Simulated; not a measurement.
Th₂TeN₂: geometry relaxation (part 1 of 2)

System: Th₂TeN₂ (I4/mmm, 5 atoms in the cell).
Method: DFT with PBE, PAW plane waves, no spin polarisation.

The structure derives from an entry of the Crystallography Open Database. It belongs to a series of runs on one base structure; here: semilocal partner.

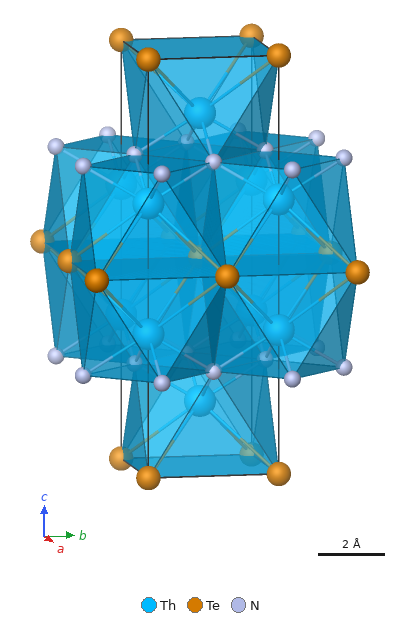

The structure as given in the input (polyhedral view of the cell 2 times as large as that of the calculation, set on its symmetry axes, seen slightly off an axis; polyhedra are completed across the faces of the cell).

### Input
```yaml
crystal:
  lattice:
    - [0.0, 4.081037, 0.0]
    - [4.081037, 0.0, 0.0]
    - [2.040518, 2.040518, -6.486554]
  atoms:
    - { symbol: Th, position: [0.344, 0.344, 0.312] }
    - { symbol: Th, position: [0.656, 0.656, 0.688] }
    - { symbol: Te, position: [0.0, 0.0, 0.0] }
    - { symbol: "N", position: [0.25, 0.75, 0.5] }
    - { symbol: "N", position: [0.75, 0.25, 0.5] }
  symmetry: { tolerance: 0.0003 }
kpoints:
  mp_grid: { grid: [7, 7, 7], shift: [0, 0, 0] }
magnetization:
  spin_polarized: false
scf:
  occupations: { method: fermi_dirac, width: 0.1123 }
  lower_state_search: "off"
hamiltonian:
  pseudopotentials: { kind: paw }
  xc: pbe
basis:
  ecutwfc: 420
  fft_grid_basis: typed
relax:
  max_steps: 80
  cell: { p_target: 0.0 }
output:
  forces: true
  stress: true
  eigenvalues: true
  bader: true
  populations: true
  elf: true
  write_potential: true
  volumetric_format: npy
  dos:
    e_range: [-12, 8]
    de: 0.05
    projected: { site_lists: { "N": ["N"], Te: [Te], Th: [Th] } }
  write_density: true
checkpoint:
  read: saved_state
```

Run on 2 threads of an Arm (aarch64) CPU, shared host.

Launched with:
```bash
dft run input.yaml --threads 2 --pin off --max-ram 3584MiB --backend cpu --events-out ev --progress --plain --runs-dir out
```

### Output
```
Warning: checkpoint.read: basis.xc_grid differs: saved 1, current 2 (points along each axis for each point of the dense box; where the key is left out runs that use forces, runs that use the stress, dielectric runs by a finite field, finite-displacement phonons, runs of phonons.displacement_patterns under a GGA or a meta-GGA, phonons by method: dfpt, dielectric runs by the response, runs on support functions, runs on PAW files under a meta-GGA or a hybrid on one, runs at kind: all_electron or under a hybrid on a GGA, runs under a text's formulas of a gradient, and runs on PAW files that evaluate rPW86 or Becke's exchange or LYP's correlation can take a finer level, which can go by the root key accuracy; a number is taken as typed: the saved number, typed, holds this deck to the state's level, where the deck is accepted there); the SCF iterates at this deck's level from the saved density; a trajectory continued from that state goes on on another energy surface; basis.xc_grid: 1, typed and accepted, keeps it on the saved one
Th: projections on atomic orbitals take those of the free atom [Xe 4f14 5d10] 5f0 6s2 6p6 6d2 7s2, of charge +0.00 (hamiltonian.pseudopotentials.projection_atoms); the dataset's partial waves leave at most 9.8e-5 of an orbital's norm unspanned inside its sphere
Engine: dft, aarch64-unknown-linux-gnu
Pseudopotentials: kind: paw
Pseudopotential: Th, paw, valence charge 12, recommended cutoff 420 eV (normal), Th.paw
Pseudopotential: Te, paw, valence charge 16, recommended cutoff 420 eV (normal), Te.paw
Pseudopotential: N, paw, valence charge 5, recommended cutoff 420 eV (normal), N.paw
Functional definition: PBE
  parameter kappa = 0.804
  parameter beta = 0.06672455060314922
  exchange = pbe_x(kappa = kappa, mu = beta*pi^2/3)
  correlation = pbe_c(beta = beta)
Crystal: 5 atoms, lattice volume = 108.033 Å³
Basis set: ecut = 420 eV, 2137 PW (Γ), exchange–correlation on 60×60×96 points (8 copies of the dense FFT grid, shifted against one another)
Bands: 30, of which v1, the nominal top of the filled ones, is band 25 counted from 1 (24 counted from 0)
Symmetry: 16 space group operations
Space group: I4/mmm (ITA 139), of the structure as read, at distance tolerance 1.4e-3 Å
k-points: 40 of 343
Non-local potential: Th, projectors of the file, l = 0: 3, l = 1: 2, l = 2: 2, l = 3: 3
Non-local potential: Te, projectors of the file, l = 0: 2, l = 1: 2, l = 2: 2, l = 3: 2
Non-local potential: N, projectors of the file, l = 0: 2, l = 1: 2, l = 2: 1
PAW form: soft (Blöchl's): semilocal exchange-correlation on the pseudo side does not see the compensation charge
PAW one-centre angular grid: Th, 590 points (default); XC on 64 Gauss nodes
PAW one-centre angular grid: Te, 590 points (default); XC on 64 Gauss nodes
PAW one-centre angular grid: N, 110 points (default); XC on 64 Gauss nodes
Initial density: read from a saved state, or passed on in memory by an earlier SCF of this step, an earlier step, the calling program or the single point that the run made first
Initial wavefunctions: pseudopotential atomic-orbital guess
Functional: x = pbe(κ = 0.804, μ = 0.2195149727645171), c = pbe(β = 0.06672455060314922)
iter 1 solved again at ethr=4.29e-7 eV; its pass at ethr=3.10e-3 eV (dr2=2.15e-4 eV) is discarded
SCF iter   1: F=—  HF=-34224.150594 eV  |F-HF|=—  |Δ(HF+E_count)|=         —  Δρ=8.35e-4  dr2=2.97e-4  ethr=4.29e-7  ⟨swp⟩=4.2  Hψ=9448  notcnv=0
preconditioner: auto → Resta (q_TF=auto, 2.400 Å⁻¹)  ε∞=4.7  [insulator: Δε(μ)=1.256 eV  Ē_g=11.096 eV  σ=0.112 eV  W_gap=0.99  n_scr=32 (ndim 8)  ℏωp=21.4 eV  f_vac=0.000  D(μ)=0.00/eV (n_scr^D=0)  ε∞_Penn≈4.7]
SCF iter   2: F=—  HF=-34224.151433 eV  |F-HF|=—  |Δ(HF+E_count)|=   8.39e-4  Δρ=4.33e-4  dr2=5.55e-5  ethr=4.29e-7  ⟨swp⟩=2.0  Hψ=1680  notcnv=0
SCF iter   3: F=—  HF=-34224.151684 eV  |F-HF|=—  |Δ(HF+E_count)|=   2.51e-4  Δρ=2.23e-4  dr2=1.90e-5  ethr=1.11e-7  ⟨swp⟩=2.0  Hψ=1665  notcnv=0
SCF iter   4: F=—  HF=-34224.151770 eV  |F-HF|=—  |Δ(HF+E_count)|=   8.64e-5  Δρ=4.34e-5  dr2=4.60e-7  ethr=3.80e-8  ⟨swp⟩=2.0  Hψ=1609  notcnv=0
SCF iter   5: F=-34224.151774 eV  HF=-34224.151774 eV  |F-HF|=3.95e-9  |Δ(HF+E_count)|=   3.64e-6  Δρ=3.42e-6  dr2=1.02e-8  ethr=2.00e-10  ⟨swp⟩=13.2  Hψ=10116  notcnv=0
SCF 1 converged in 5 iterations: F = -34224.151774 eV  dr2 = 1.02e-8
  greatest PAW one-centre occupation: 0.998 electrons in one spin orbital (limit 2), on the Te atom at site 2 (counted from 0), in its partial waves of l = 2
relax step   1: F+E_penalty+E_count = -34224.15177373 eV  Δ(F+E_penalty+E_count) = +0.000e0 eV  max|allowed force component| = 2.080e0 eV/Å  Δτ_max = 0.0000 Å  P = -1.882 GPa  Ω = 108.033 Å³  (5 SCF iters, dr2 threshold 1.00e-7 eV, accepted)
Crystal: 5 atoms, lattice volume = 109.141 Å³
Initial density: handed on by an earlier stage of this run
Initial wavefunctions: those handed on with the density
iter 1 solved again at ethr=8.76e-4 eV; its pass at ethr=3.10e-3 eV (dr2=4.38e-1 eV) is discarded
SCF iter   1: F=—  HF=-34224.067151 eV  |F-HF|=—  |Δ(HF+E_count)|=         —  Δρ=2.11e-2  dr2=4.45e-1  ethr=8.76e-4  ⟨swp⟩=1.0  Hψ=8454  notcnv=0
preconditioner: auto → Resta (q_TF=auto, 2.395 Å⁻¹)  ε∞=4.4  [insulator: Δε(μ)=1.713 eV  Ē_g=11.540 eV  σ=0.112 eV  W_gap=1.00  n_scr=32 (ndim 8)  ℏωp=21.3 eV  f_vac=0.000  D(μ)=0.00/eV (n_scr^D=0)  ε∞_Penn≈4.4]
SCF iter   2: F=—  HF=-34223.992975 eV  |F-HF|=—  |Δ(HF+E_count)|=   7.42e-2  Δρ=8.22e-3  dr2=4.70e-2  ethr=8.76e-4  ⟨swp⟩=2.9  Hψ=1941  notcnv=0
SCF iter   3: F=—  HF=-34223.988184 eV  |F-HF|=—  |Δ(HF+E_count)|=   4.79e-3  Δρ=4.31e-3  dr2=1.22e-2  ethr=9.41e-5  ⟨swp⟩=2.0  Hψ=2123  notcnv=0
SCF iter   4: F=—  HF=-34223.989291 eV  |F-HF|=—  |Δ(HF+E_count)|=   1.11e-3  Δρ=5.22e-4  dr2=2.24e-4  ethr=2.43e-5  ⟨swp⟩=2.0  Hψ=1853  notcnv=0
SCF iter   5: F=—  HF=-34223.989511 eV  |F-HF|=—  |Δ(HF+E_count)|=   2.20e-4  Δρ=1.00e-4  dr2=1.32e-5  ethr=4.49e-7  ⟨swp⟩=2.0  Hψ=1914  notcnv=0
SCF iter   6: F=-34223.989518 eV  HF=-34223.989518 eV  |F-HF|=8.20e-8  |Δ(HF+E_count)|=   7.38e-6  Δρ=1.76e-5  dr2=4.65e-7  ethr=1.00e-9  ⟨swp⟩=14.0  Hψ=12340  notcnv=0
SCF 2 converged in 6 iterations: F = -34223.989518 eV  dr2 = 4.65e-7
relax step   2: F+E_penalty+E_count = -34223.98951833 eV  Δ(F+E_penalty+E_count) = +1.623e-1 eV  max|allowed force component| = 3.055e0 eV/Å  Δτ_max = 0.1949 Å  P = +8.010 GPa  Ω = 109.141 Å³  energy of the carried Pulay correction = -1.241e-3 eV  (6 SCF iters, dr2 threshold 5.00e-7 eV, rejected (line search))
Crystal: 5 atoms, lattice volume = 110.032 Å³
iter 1 solved again at ethr=3.72e-4 eV; its pass at ethr=3.10e-3 eV (dr2=1.86e-1 eV) is discarded
SCF iter   1: F=—  HF=-34224.358859 eV  |F-HF|=—  |Δ(HF+E_count)|=         —  Δρ=1.31e-2  dr2=1.88e-1  ethr=3.72e-4  ⟨swp⟩=1.2  Hψ=7834  notcnv=0
preconditioner: auto → Resta (q_TF=auto, 2.392 Å⁻¹)  ε∞=4.6  [insulator: Δε(μ)=1.494 eV  Ē_g=11.184 eV  σ=0.112 eV  W_gap=1.00  n_scr=32 (ndim 8)  ℏωp=21.2 eV  f_vac=0.000  D(μ)=0.00/eV (n_scr^D=0)  ε∞_Penn≈4.6]
SCF iter   2: F=—  HF=-34224.328157 eV  |F-HF|=—  |Δ(HF+E_count)|=   3.07e-2  Δρ=4.95e-3  dr2=1.94e-2  ethr=3.72e-4  ⟨swp⟩=2.1  Hψ=1819  notcnv=0
SCF iter   3: F=—  HF=-34224.325271 eV  |F-HF|=—  |Δ(HF+E_count)|=   2.89e-3  Δρ=2.60e-3  dr2=4.21e-3  ethr=3.87e-5  ⟨swp⟩=2.1  Hψ=1830  notcnv=0
SCF iter   4: F=—  HF=-34224.325452 eV  |F-HF|=—  |Δ(HF+E_count)|=   1.81e-4  Δρ=9.52e-4  dr2=5.98e-4  ethr=8.41e-6  ⟨swp⟩=2.1  Hψ=1931  notcnv=0
SCF iter   5: F=—  HF=-34224.325537 eV  |F-HF|=—  |Δ(HF+E_count)|=   8.52e-5  Δρ=1.74e-4  dr2=2.37e-5  ethr=1.20e-6  ⟨swp⟩=2.7  Hψ=2173  notcnv=0
SCF iter   6: F=—  HF=-34224.325563 eV  |F-HF|=—  |Δ(HF+E_count)|=   2.59e-5  Δρ=2.07e-5  dr2=5.66e-7  ethr=4.74e-8  ⟨swp⟩=2.6  Hψ=2074  notcnv=0
SCF iter   7: F=—  HF=-34224.325560 eV  |F-HF|=—  |Δ(HF+E_count)|=   3.21e-6  Δρ=4.14e-6  dr2=2.48e-8  ethr=1.13e-9  ⟨swp⟩=2.0  Hψ=2126  notcnv=0
SCF iter   8: F=—  HF=-34224.325560 eV  |F-HF|=—  |Δ(HF+E_count)|=   2.94e-9  Δρ=9.88e-7  dr2=1.13e-9  ethr=4.95e-11  ⟨swp⟩=2.0  Hψ=2156  notcnv=0
SCF iter   9: F=-34224.325560 eV  HF=-34224.325560 eV  |F-HF|=1.46e-11  |Δ(HF+E_count)|=  6.91e-10  Δρ=1.49e-7  dr2=2.24e-11  ethr=1.00e-12  ⟨swp⟩=10.3  Hψ=8981  notcnv=0
SCF 3 converged in 9 iterations: F = -34224.325560 eV  dr2 = 2.24e-11
relax step   3: F+E_penalty+E_count = -34224.32556010 eV  Δ(F+E_penalty+E_count) = -1.738e-1 eV  max|allowed force component| = 1.471e-2 eV/Å  Δτ_max = 0.0901 Å  P = +0.302 GPa  Ω = 110.032 Å³  energy of the carried Pulay correction = -2.229e-3 eV  (9 SCF iters, accepted)
Crystal: 5 atoms, lattice volume = 110.645 Å³
Basis set: ecut = 420 eV, 2161 PW (Γ), exchange–correlation on 60×60×96 points (8 copies of the dense FFT grid, shifted against one another)
iter 1 solved again at ethr=3.77e-6 eV; its pass at ethr=3.10e-3 eV (dr2=1.89e-3 eV) is discarded
SCF iter   1: F=—  HF=-34224.330961 eV  |F-HF|=—  |Δ(HF+E_count)|=         —  Δρ=8.28e-4  dr2=1.85e-3  ethr=3.77e-6  ⟨swp⟩=2.7  Hψ=7843  notcnv=0
preconditioner: auto → Resta (q_TF=auto, 2.390 Å⁻¹)  ε∞=4.5  [insulator: Δε(μ)=1.654 eV  Ē_g=11.249 eV  σ=0.112 eV  W_gap=1.00  n_scr=32 (ndim 8)  ℏωp=21.2 eV  f_vac=0.000  D(μ)=0.00/eV (n_scr^D=0)  ε∞_Penn≈4.5]
SCF iter   2: F=—  HF=-34224.330650 eV  |F-HF|=—  |Δ(HF+E_count)|=   3.10e-4  Δρ=4.88e-4  dr2=4.23e-4  ethr=3.71e-6  ⟨swp⟩=2.0  Hψ=1489  notcnv=0
SCF iter   3: F=—  HF=-34224.330632 eV  |F-HF|=—  |Δ(HF+E_count)|=   1.84e-5  Δρ=2.51e-4  dr2=1.03e-4  ethr=8.45e-7  ⟨swp⟩=2.0  Hψ=1610  notcnv=0
SCF iter   4: F=—  HF=-34224.330621 eV  |F-HF|=—  |Δ(HF+E_count)|=   1.08e-5  Δρ=1.00e-4  dr2=1.24e-5  ethr=2.06e-7  ⟨swp⟩=2.0  Hψ=1680  notcnv=0
SCF iter   5: F=—  HF=-34224.330622 eV  |F-HF|=—  |Δ(HF+E_count)|=   4.78e-7  Δρ=2.21e-5  dr2=8.85e-7  ethr=2.48e-8  ⟨swp⟩=2.0  Hψ=1838  notcnv=0
SCF iter   6: F=-34224.330622 eV  HF=-34224.330622 eV  |F-HF|=6.40e-9  |Δ(HF+E_count)|=   7.51e-8  Δρ=4.26e-6  dr2=2.37e-8  ethr=1.00e-9  ⟨swp⟩=14.0  Hψ=11197  notcnv=0
SCF 4 converged in 6 iterations: F = -34224.330622 eV  dr2 = 2.37e-8
relax step   4: F+E_penalty+E_count = -34224.33062180 eV  Δ(F+E_penalty+E_count) = -5.062e-3 eV  max|allowed force component| = 3.710e-2 eV/Å  Δτ_max = 0.0052 Å  P = +0.198 GPa  Ω = 110.645 Å³  energy of the carried Pulay correction = -2.905e-3 eV  (6 SCF iters, dr2 threshold 5.00e-7 eV, accepted)
Crystal: 5 atoms, lattice volume = 110.854 Å³
Basis set: ecut = 420 eV, 2169 PW (Γ), exchange–correlation on 60×60×96 points (8 copies of the dense FFT grid, shifted against one another)
iter 1 solved again at ethr=5.37e-7 eV; its pass at ethr=3.10e-3 eV (dr2=2.68e-4 eV) is discarded
SCF iter   1: F=—  HF=-34224.330771 eV  |F-HF|=—  |Δ(HF+E_count)|=         —  Δρ=2.99e-4  dr2=2.50e-4  ethr=5.37e-7  ⟨swp⟩=3.2  Hψ=7738  notcnv=0
preconditioner: auto → Resta (q_TF=auto, 2.389 Å⁻¹)  ε∞=4.5  [insulator: Δε(μ)=1.636 eV  Ē_g=11.243 eV  σ=0.112 eV  W_gap=1.00  n_scr=32 (ndim 8)  ℏωp=21.2 eV  f_vac=0.000  D(μ)=0.00/eV (n_scr^D=0)  ε∞_Penn≈4.5]
SCF iter   2: F=—  HF=-34224.330739 eV  |F-HF|=—  |Δ(HF+E_count)|=   3.16e-5  Δρ=1.46e-4  dr2=3.59e-5  ethr=5.01e-7  ⟨swp⟩=2.0  Hψ=1601  notcnv=0
SCF iter   3: F=—  HF=-34224.330733 eV  |F-HF|=—  |Δ(HF+E_count)|=   5.75e-6  Δρ=6.86e-5  dr2=1.10e-5  ethr=7.19e-8  ⟨swp⟩=2.0  Hψ=1667  notcnv=0
SCF iter   4: F=—  HF=-34224.330732 eV  |F-HF|=—  |Δ(HF+E_count)|=   1.04e-6  Δρ=2.68e-5  dr2=9.19e-7  ethr=2.21e-8  ⟨swp⟩=2.0  Hψ=1557  notcnv=0
SCF iter   5: F=-34224.330733 eV  HF=-34224.330733 eV  |F-HF|=1.11e-8  |Δ(HF+E_count)|=   1.24e-7  Δρ=5.25e-6  dr2=4.61e-8  ethr=6.81e-10  ⟨swp⟩=13.0  Hψ=10782  notcnv=0
SCF 5 converged in 5 iterations: F = -34224.330733 eV  dr2 = 4.61e-8
relax step   5: F+E_penalty+E_count = -34224.33073255 eV  Δ(F+E_penalty+E_count) = -1.107e-4 eV  max|allowed force component| = 1.257e-3 eV/Å  Δτ_max = 0.0001 Å  P = +0.033 GPa  Ω = 110.854 Å³  energy of the carried Pulay correction = -3.134e-3 eV  (5 SCF iters, dr2 threshold 3.41e-7 eV, accepted)
Basis set: ecut = 420 eV, 2169 PW (Γ), exchange–correlation on 60×60×100 points (8 copies of the dense FFT grid, shifted against one another)
Initial wavefunctions: pseudopotential atomic-orbital guess (no wavefunctions were taken with the density)
iter 1 solved again at ethr=7.01e-8 eV; its pass at ethr=3.10e-3 eV (dr2=3.51e-5 eV) is discarded
SCF iter   1: F=—  HF=-34224.334196 eV  |F-HF|=—  |Δ(HF+E_count)|=         —  Δρ=1.53e-4  dr2=1.93e-6  ethr=7.01e-8  ⟨swp⟩=5.2  Hψ=10006  notcnv=0
preconditioner: auto → Resta (q_TF=auto, 2.389 Å⁻¹)  ε∞=4.5  [insulator: Δε(μ)=1.633 eV  Ē_g=11.245 eV  σ=0.112 eV  W_gap=1.00  n_scr=32 (ndim 8)  ℏωp=21.2 eV  f_vac=0.000  D(μ)=0.00/eV (n_scr^D=0)  ε∞_Penn≈4.5]
SCF iter   2: F=—  HF=-34224.334320 eV  |F-HF|=—  |Δ(HF+E_count)|=   1.24e-4  Δρ=7.73e-5  dr2=6.49e-7  ethr=3.86e-9  ⟨swp⟩=2.0  Hψ=1683  notcnv=0
SCF iter   3: F=—  HF=-34224.334355 eV  |F-HF|=—  |Δ(HF+E_count)|=   3.51e-5  Δρ=3.41e-5  dr2=8.06e-8  ethr=1.30e-9  ⟨swp⟩=2.0  Hψ=1617  notcnv=0
SCF iter   4: F=—  HF=-34224.334363 eV  |F-HF|=—  |Δ(HF+E_count)|=   8.08e-6  Δρ=1.33e-6  dr2=1.02e-9  ethr=1.61e-10  ⟨swp⟩=2.0  Hψ=1920  notcnv=0
SCF iter   5: F=—  HF=-34224.334363 eV  |F-HF|=—  |Δ(HF+E_count)|=  4.22e-10  Δρ=4.50e-7  dr2=1.77e-10  ethr=2.04e-12  ⟨swp⟩=2.1  Hψ=1685  notcnv=0
SCF iter   6: F=-34224.334363 eV  HF=-34224.334363 eV  |F-HF|=7.28e-12  |Δ(HF+E_count)|=  6.98e-10  Δρ=7.36e-8  dr2=7.55e-12  ethr=1.00e-12  ⟨swp⟩=8.0  Hψ=6522  notcnv=0
SCF 6 converged in 6 iterations: F = -34224.334363 eV  dr2 = 7.55e-12
relax step   6: F+E_penalty+E_count = -34224.33436334 eV  Δ(F+E_penalty+E_count) = -3.631e-3 eV  max|allowed force component| = 2.750e-4 eV/Å  Δτ_max = 0.0000 Å  P = +0.080 GPa  Ω = 110.854 Å³  stress off target by 8.08e-2 GPa  SCF on the basis re-selected at this cell (its energy is not comparable with the rows above)  (6 SCF iters)
basis re-selected at this cell: Δ(F+E_penalty+E_count) = -3.631e-3 eV, ΔP = +0.047 GPa vs the last step (what re-selecting the basis moved, of the pressure what is left beyond the Pulay correction that the steps carried, after the strain that the cell walked since its last selection, with what the two solves' SCF thresholds leave and, on support functions, any second-order correction that the steps lacked; it is no measure of the basis error at this ecutwfc). The dense FFT grid was sized anew with the basis: this SCF ran on 30×30×50 points, the steps before it on 30×30×48, so part of this shift can come from that change (see relax.cell in the input reference). This SCF's stress stands 8.08e-2 GPa from its target on what of the cell is left free (relax.cell.stress_tol is 5.00e-2 GPa) and its largest allowed force component is 2.75e-4 eV/Å (relax.f_tol is 1.00e-2 eV/Å): not within both, so this SCF does not close the relaxation
Crystal: 5 atoms, lattice volume = 110.970 Å³
iter 1 solved again at ethr=4.69e-8 eV; its pass at ethr=3.10e-3 eV (dr2=2.34e-5 eV) is discarded
SCF iter   1: F=—  HF=-34224.334264 eV  |F-HF|=—  |Δ(HF+E_count)|=         —  Δρ=1.00e-4  dr2=2.21e-5  ethr=4.69e-8  ⟨swp⟩=2.4  Hψ=7584  notcnv=0
preconditioner: auto → Resta (q_TF=auto, 2.389 Å⁻¹)  ε∞=4.5  [insulator: Δε(μ)=1.637 eV  Ē_g=11.243 eV  σ=0.112 eV  W_gap=1.00  n_scr=32 (ndim 8)  ℏωp=21.1 eV  f_vac=0.000  D(μ)=0.00/eV (n_scr^D=0)  ε∞_Penn≈4.5]
SCF iter   2: F=—  HF=-34224.334263 eV  |F-HF|=—  |Δ(HF+E_count)|=   1.41e-6  Δρ=4.88e-5  dr2=3.54e-6  ethr=4.41e-8  ⟨swp⟩=2.0  Hψ=1598  notcnv=0
SCF iter   3: F=—  HF=-34224.334262 eV  |F-HF|=—  |Δ(HF+E_count)|=   6.60e-7  Δρ=2.52e-5  dr2=1.02e-6  ethr=7.08e-9  ⟨swp⟩=2.0  Hψ=1650  notcnv=0
SCF iter   4: F=—  HF=-34224.334262 eV  |F-HF|=—  |Δ(HF+E_count)|=   6.42e-8  Δρ=8.95e-6  dr2=8.82e-8  ethr=2.05e-9  ⟨swp⟩=2.0  Hψ=1591  notcnv=0
SCF iter   5: F=-34224.334262 eV  HF=-34224.334262 eV  |F-HF|=1.47e-9  |Δ(HF+E_count)|=   2.02e-8  Δρ=1.89e-6  dr2=5.98e-9  ethr=3.26e-11  ⟨swp⟩=10.5  Hψ=9079  notcnv=0
SCF 7 converged in 5 iterations: F = -34224.334262 eV  dr2 = 5.98e-9
relax step   7: F+E_penalty+E_count = -34224.33426223 eV  Δ(F+E_penalty+E_count) = +1.011e-4 eV  max|allowed force component| = 9.843e-4 eV/Å  Δτ_max = 0.0007 Å  P = -0.004 GPa  Ω = 110.970 Å³  energy of the carried Pulay correction = -1.294e-4 eV  (5 SCF iters, dr2 threshold 1.63e-8 eV, accepted)
iter 1 solved again at ethr=6.48e-8 eV; its pass at ethr=3.10e-3 eV (dr2=3.24e-5 eV) is discarded
SCF iter   1: F=—  HF=-34224.334435 eV  |F-HF|=—  |Δ(HF+E_count)|=         —  Δρ=4.75e-6  dr2=7.86e-9  ethr=6.48e-8  ⟨swp⟩=5.2  Hψ=10018  notcnv=0
preconditioner: auto → Resta (q_TF=auto, 2.389 Å⁻¹)  ε∞=4.5  [insulator: Δε(μ)=1.635 eV  Ē_g=11.243 eV  σ=0.112 eV  W_gap=1.00  n_scr=32 (ndim 8)  ℏωp=21.1 eV  f_vac=0.000  D(μ)=0.00/eV (n_scr^D=0)  ε∞_Penn≈4.5]
SCF iter   2: F=—  HF=-34224.334436 eV  |F-HF|=—  |Δ(HF+E_count)|=   8.22e-7  Δρ=2.46e-6  dr2=2.65e-9  ethr=1.57e-11  ⟨swp⟩=3.2  Hψ=3094  notcnv=0
SCF iter   3: F=—  HF=-34224.334436 eV  |F-HF|=—  |Δ(HF+E_count)|=   3.95e-9  Δρ=9.81e-7  dr2=9.62e-10  ethr=5.30e-12  ⟨swp⟩=2.6  Hψ=1988  notcnv=0
SCF iter   4: F=—  HF=-34224.334436 eV  |F-HF|=—  |Δ(HF+E_count)|=  4.37e-11  Δρ=2.33e-7  dr2=6.76e-11  ethr=1.92e-12  ⟨swp⟩=2.0  Hψ=1675  notcnv=0
SCF iter   5: F=-34224.334436 eV  HF=-34224.334436 eV  |F-HF|=0.00e0  |Δ(HF+E_count)|=  2.91e-11  Δρ=8.90e-8  dr2=9.28e-12  ethr=1.00e-12  ⟨swp⟩=7.9  Hψ=6320  notcnv=0
SCF 8 converged in 5 iterations: F = -34224.334436 eV  dr2 = 9.28e-12
relax step   8: F+E_penalty+E_count = -34224.33443573 eV  Δ(F+E_penalty+E_count) = -1.735e-4 eV  max|allowed force component| = 1.069e-3 eV/Å  Δτ_max = 0.0000 Å  P = -0.003 GPa  Ω = 110.970 Å³  stress off target by 5.41e-3 GPa  SCF on the basis re-selected at this cell (its energy is not comparable with the rows above)  (5 SCF iters)
```

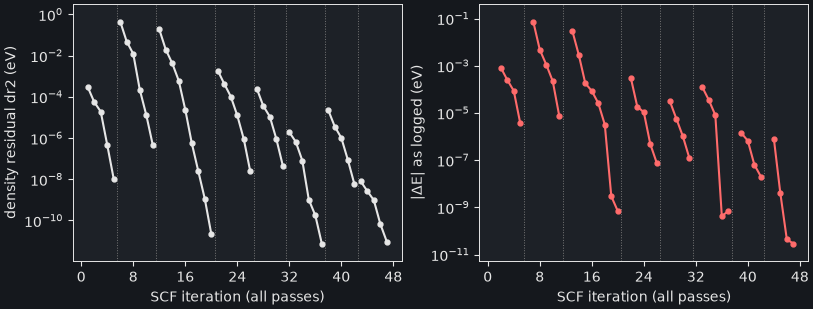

Convergence of the self-consistent field: density residual dr2 and size of the energy change against the SCF iteration. The dotted lines part the SCF passes of the relaxation: geometry steps, rejected trials and re-solves on a re-selected basis. The 8 passes take 5 to 9 iterations each, 47 in all.

Run time: the run behind this (5 atoms in its input) took 72 s (wall time) on 2 threads (processor not recorded). The program was a development build.
